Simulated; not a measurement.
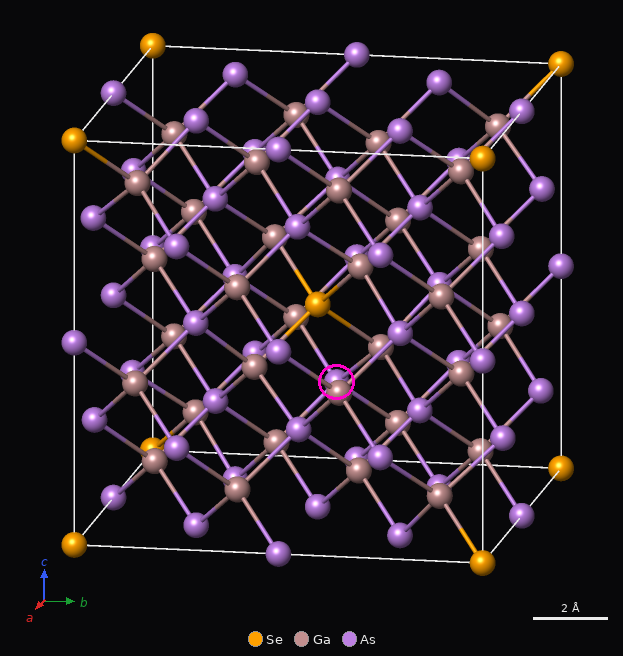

An orthographic ball-and-stick view of the structure, slightly off an axis. The drawn cell (a repeat of the simulation cell) is drawn as a box.

The box has a = 11.316 Å, b = 11.316 Å, c = 11.316 Å, α = 90.00°, β = 90.00°, γ = 90.00°.

The bonds drawn are As–Ga up to 3.08 Å, Ga–Se up to 3.15 Å (cut-off distances).

The composition is Ga16As15Se.

What is the coordination of Se?

Answer. Each Se has four Ga in a tetrahedral arrangement at about 2.5 Å.

In how many dimensions do the bonds extend?

Answer. The bonds build a three-dimensional framework.

The structure was taken from a structure listed in the Materials Project, repeated into a supercell with a point defect put in. The atoms were relaxed in a fixed cell with DFT PBEsol, scalar-relativistic, plane waves, PAW.

Timing: the PBEsol relaxation behind this (32 atoms in its input) took 25 min of wall time on 4 threads of Arm Neoverse V1, with a peak memory of 6.2 GiB. The host was shared with other jobs. The program was a development build.
